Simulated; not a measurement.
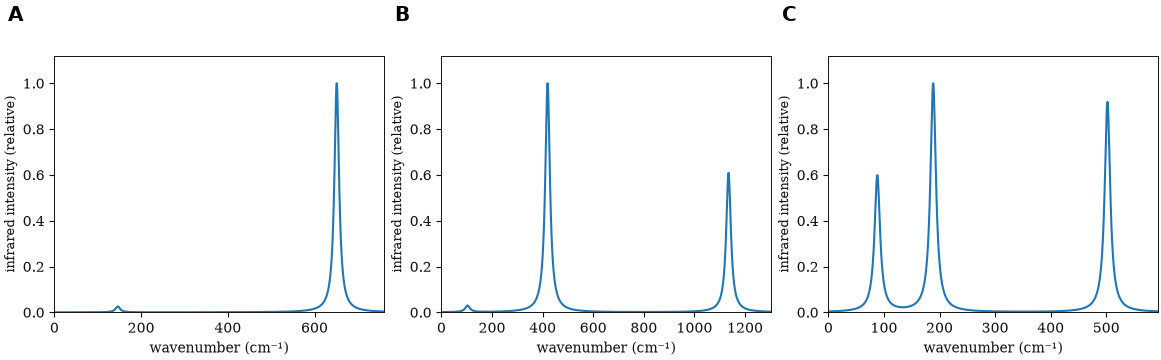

Each panel shows the infrared spectrum of the zone-centre phonons for one of these solids: BaZrO₃, Pm-3m (No. 221), 14.6 Å³/atom; Cu₂O, Pn-3m (No. 224), 12.5 Å³/atom; RbCaH₃, Pm-3m (No. 221), 17.9 Å³/atom.

Computed with an electronic-structure code: perturbation theory at the zone centre of a relaxed insulator, optical modes (intensities summed over a level), dielectric tensors and Born charges, a negative frequency is imaginary, spin-unpolarised plane waves. Level: PBEsol.

> Which panel belongs to which solid?

A is Cu₂O (strongest line at 651.2, highest clear line at 651.2 cm⁻¹); B is RbCaH₃ (strongest line at 419.5, highest clear line at 1134.7 cm⁻¹); C is BaZrO₃ (strongest line at 188.5, highest clear line at 502.2 cm⁻¹).

For Cu₂O, limits of the calculation: response not fully shown to be converged on the k mesh.

For RbCaH₃, limits of the calculation: empty bands loosely converged; reference bands not vouched for.

Of two of the runs behind this (PBEsol phonon), the shorter took 49 s of wall time and the longer 85 s, on 2 threads of AMD EPYC 7R13 (Zen 3). The hosts were shared, and the program was a development build.
